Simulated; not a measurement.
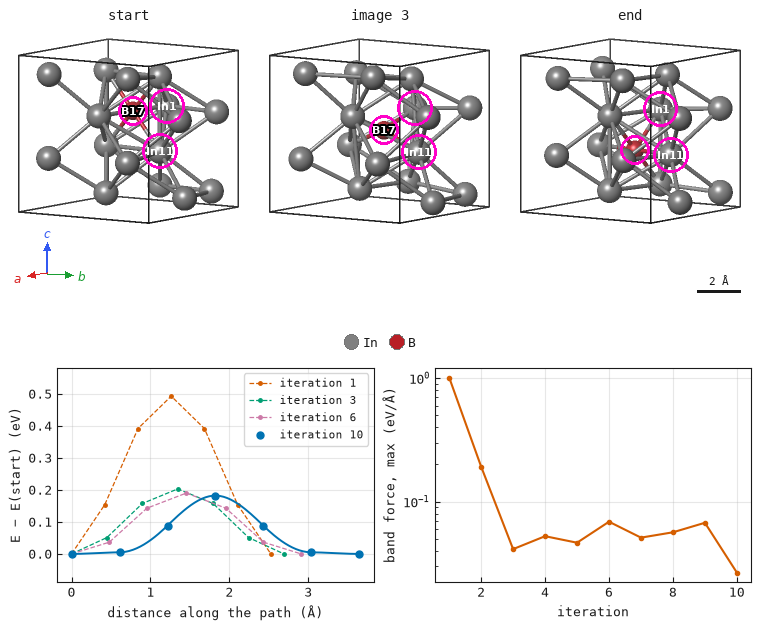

A nudged-elastic-band calculation for a defect cell of composition In16B (17 atoms in the cell). Images are numbered from 0 (start) to 6 (end). The plot follows the band through its iterations. The picture is a ball-and-stick view of the simulation cell (origin moved), seen from a free direction. The atoms that move most are ringed. Bonds to atoms that aren't drawn are left out.

The calculation used DFT PBEsol, scalar-relativistic, plane waves, PAW.

Input file:
```yaml
crystal:
  lattice:
    - [7.4517846848, 0.0, 0.0]
    - [0.0, 7.4517846848, 0.0]
    - [0.0, 0.0, 7.4517846848]
  atoms:
    - { symbol: In, position: [-0.0588769255, 0.0504074945, 0.0035238665] }
    - { symbol: In, position: [0.5591470984, -0.0500808833, -0.0050436031] }
    - { symbol: In, position: [0.0076302553, 0.4763468603, 0.0014686756] }
    - { symbol: In, position: [-0.0161867291, 0.0241318969, 0.4989317036] }
    - { symbol: In, position: [0.2876074481, 0.2297909512, 0.2385656984] }
    - { symbol: In, position: [0.4923697447, 0.5233592677, -0.0013702286] }
    - { symbol: In, position: [0.5163653977, -0.0244231597, 0.5010682964] }
    - { symbol: In, position: [0.7124553898, 0.2783794123, 0.2681578064] }
    - { symbol: In, position: [0.0341220646, 0.4542273719, 0.4964632178] }
    - { symbol: In, position: [0.2160159974, 0.7695140304, 0.2387962349] }
    - { symbol: In, position: [0.2840445539, 0.2306324773, 0.7605139833] }
    - { symbol: In, position: [0.4660195308, 0.5459266134, 0.5023096545] }
    - { symbol: In, position: [0.7841043701, 0.7230029343, 0.2665952085] }
    - { symbol: In, position: [0.7158379697, 0.2776935502, 0.7324069265] }
    - { symbol: In, position: [0.2125082175, 0.7693675227, 0.7610974745] }
    - { symbol: In, position: [0.787706277, 0.7210021652, 0.7314419492] }
    - { symbol: B, position: [0.2500963841, -0.0001965238, -0.0004115381] }
basis:
  ecutwfc: 420
  xc_grid: 2
kpoints:
  mp_grid: { grid: [3, 3, 3], shift: [0.0, 0.0, 0.0] }
hamiltonian:
  xc: pbesol
scf:
  occupations: { method: gaussian, width: 0.1 }
output:
  forces: true
neb:
  images: 5
  f_tol: 0.05
  max_iterations: 70
  order_check: false
  final_atoms:
    - { symbol: In, position: [0.0193675227, 0.0374917825, -0.0110974745] }
    - { symbol: In, position: [0.4806324773, -0.0340445539, -0.0105139833] }
    - { symbol: In, position: [-0.0289978348, 0.462293723, 0.0185580508] }
    - { symbol: In, position: [0.0195140304, 0.0339840026, 0.5112037651] }
    - { symbol: In, position: [0.2741318969, 0.2661867291, 0.2510682964] }
    - { symbol: In, position: [0.5276935502, 0.5341620303, 0.0175930735] }
    - { symbol: In, position: [0.4797909512, -0.0376074481, 0.5114343016] }
    - { symbol: In, position: [0.7042273719, 0.2158779354, 0.2535367822] }
    - { symbol: In, position: [-0.0269970657, 0.4658956299, 0.4834047915] }
    - { symbol: In, position: [0.2255768403, 0.7336346023, 0.2489317036] }
    - { symbol: In, position: [0.3004074945, 0.3088769255, 0.7464761335] }
    - { symbol: In, position: [0.5283794123, 0.5375446102, 0.4818421936] }
    - { symbol: In, position: [0.7959266134, 0.7839804692, 0.2476903455] }
    - { symbol: In, position: [0.7263468603, 0.2423697447, 0.7485313244] }
    - { symbol: In, position: [0.1999191167, 0.6908529016, 0.7550436031] }
    - { symbol: In, position: [0.7733592677, 0.7576302553, 0.7513702286] }
    - { symbol: B, position: [0.2498034762, -9.63841e-05, -0.2495884619] }
```

Launched with:
```bash
dft run input.yaml --threads 4 --pin off --max-ram 8192MiB --backend cpu --events-out ev --progress --plain --runs-dir out
```

### Did the band converge, and can the barrier be trusted?

The run is converged, with reservations. The band converged in 10 iterations. The largest component of the band force went from 1 to 0.027 eV/Å. The climbing image converged on the top of the path. Its curvatures weren't checked. The first iteration put the highest image at 0.493 eV. The two ends have the same energy, and the highest point, image 3, lies 0.182 eV above the start.

Limits of the set-up: the periodic images lie only 7.5 Å apart, so the values are limited by the cell's size.

The run took 19 min on 4 threads of Arm Neoverse V2 (shared host), peak memory 4.1 GiB.
